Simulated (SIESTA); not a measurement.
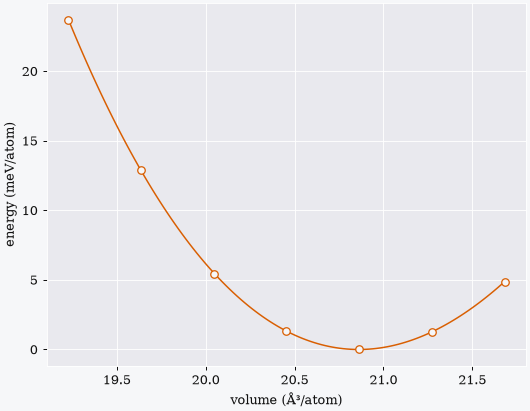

Plotted: energy against volume.

Calculation (SIESTA 5.4.2): DFT in numerical atomic orbitals with pseudopotentials, no spin polarisation; energies at scaled volumes of the given cell, shape and fractions fixed, counted from the fit's minimum, third-order Birch-Murnaghan fit. Level: PBE.

**For which of these solids was it computed?**
A. Bi, P2_1/m (No. 11)
B. BAs, F-43m (No. 216)
C. MgGe₂, C2/m (No. 12)

C, MgGe₂: energy from 0.04 meV/atom to 23.70 meV/atom, V0 20.86 Å³/atom, B0 51.7 GPa. The others give: Bi, energy from 0.35 meV/atom to 45.46 meV/atom, V0 35.39 Å³/atom, B0 44.1 GPa; BAs, energy from −0.02 meV/atom to 55.92 meV/atom, V0 14.15 Å³/atom, B0 115 GPa.

For BAs, limits of the calculation: mulliken charges mean little with such far-reaching orbitals.

For Bi, limits of the calculation: mulliken charges mean little with such far-reaching orbitals; spin-orbit coupling left out, heavy elements; the atomic fractions, and in a volume scan the shape, are frozen while scaling, which makes layered, chain and framework solids too stiff.

For MgGe₂, limits of the calculation: mulliken charges mean little with such far-reaching orbitals; the atomic fractions, and in a volume scan the shape, are frozen while scaling, which makes layered, chain and framework solids too stiff.

Cost: 3 timed runs behind this (PBE equation of state; inputs of 2 to 6 atoms) took 4.8 to 34 min of wall time each, on one thread of various AMD EPYC, Arm Neoverse and Intel Xeon processors. The hosts were shared, so the times are rough.
